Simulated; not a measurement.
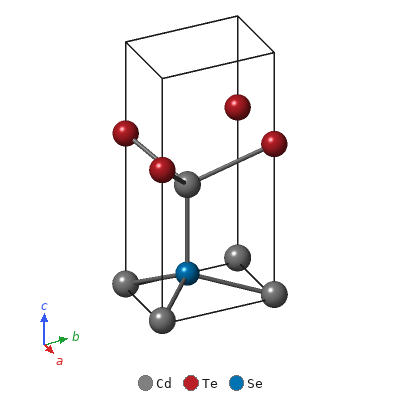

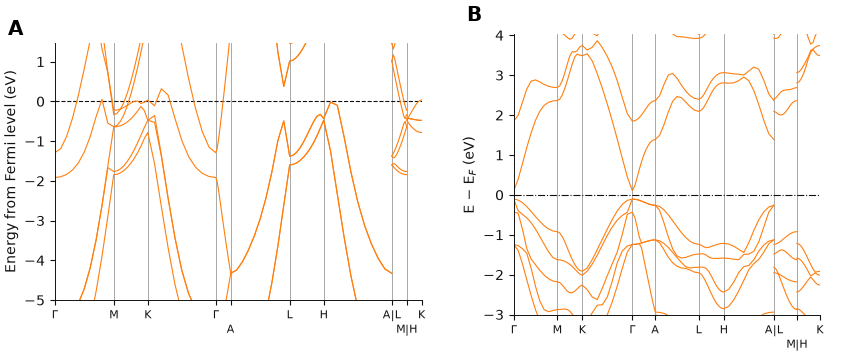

The first picture shows a structure, the second two computed band structures of different materials (energies from the Fermi level, put mid-gap where there is a gap). The structure was calculated with DFT, PBE, plane waves, PAW, no spin polarisation.

Question: Which plot belongs to the structure shown?

Answer: B. The structure is Cd$_{2}$TeSe, space group P3m1, 4 atoms in the cell, and the calculation gives a gap of 0.2 eV. The other plot: A is Hg, space group P6_3/mmc (No. 194), 4 atoms in the cell (PBE, metal).

Cost: of two timed runs behind this (PBE band structure), the shorter took 6.3 s of wall time and the longer 19 s, on 2 threads of Arm Neoverse V1 or Arm Neoverse V2. Shared hosts; development build.
